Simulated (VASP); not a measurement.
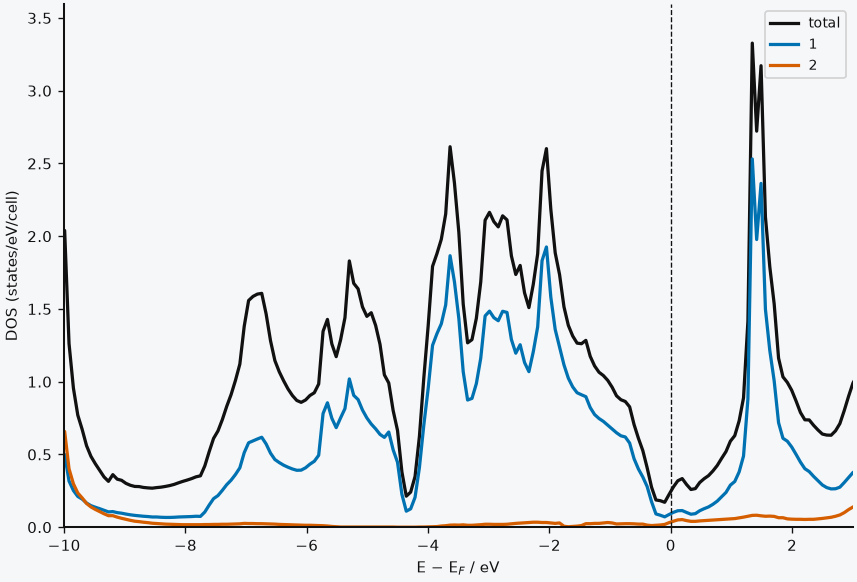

Density of states. Energies are counted from the Fermi level. The partial curves are projected inside the PAW spheres; the rest of the total lies in parts that aren't drawn and between the spheres.

System: CsCl-type OsSi, space group Pm-3m, 2 atoms in the cell; cubic a = 2.938 Å.

Method: PBEsol, VASP PAW PBE potentials, release 64 (Si, Os), no spin polarisation, no spin-orbit coupling, 11×11×11 k mesh in the self-consistent step, 520 eV cutoff, Fermi-Dirac smearing of 0.03 eV (VASP 6.6.1).

The numbered curves are projections. Which is which? The candidates: Os d, Si s.

Answer. 1 is Os d; 2 is Si s.

Metal or insulator, and how many states lie at the Fermi level?

Answer. It is a metal. The density of states at the Fermi level is about 0.24 per eV and cell (mean within 0.25 eV), or 0.12 per atom.

The density of states was taken on a 17×17×17 mesh with the tetrahedron method. The PAW data sets were made with another functional. Spin-orbit coupling is left out, which matters for Os. The cell comes from a database of computed structures, and whether it is the stable form of this composition wasn't checked.

Cost: the VASP run behind this (2 atoms in its input) took 31 s (wall time) on one MPI rank of Intel Xeon Platinum 8259CL (Skylake/Cascade Lake). Launch command: `mpirun -np 1 vasp_std > vasp.out`. The host was shared with other jobs.
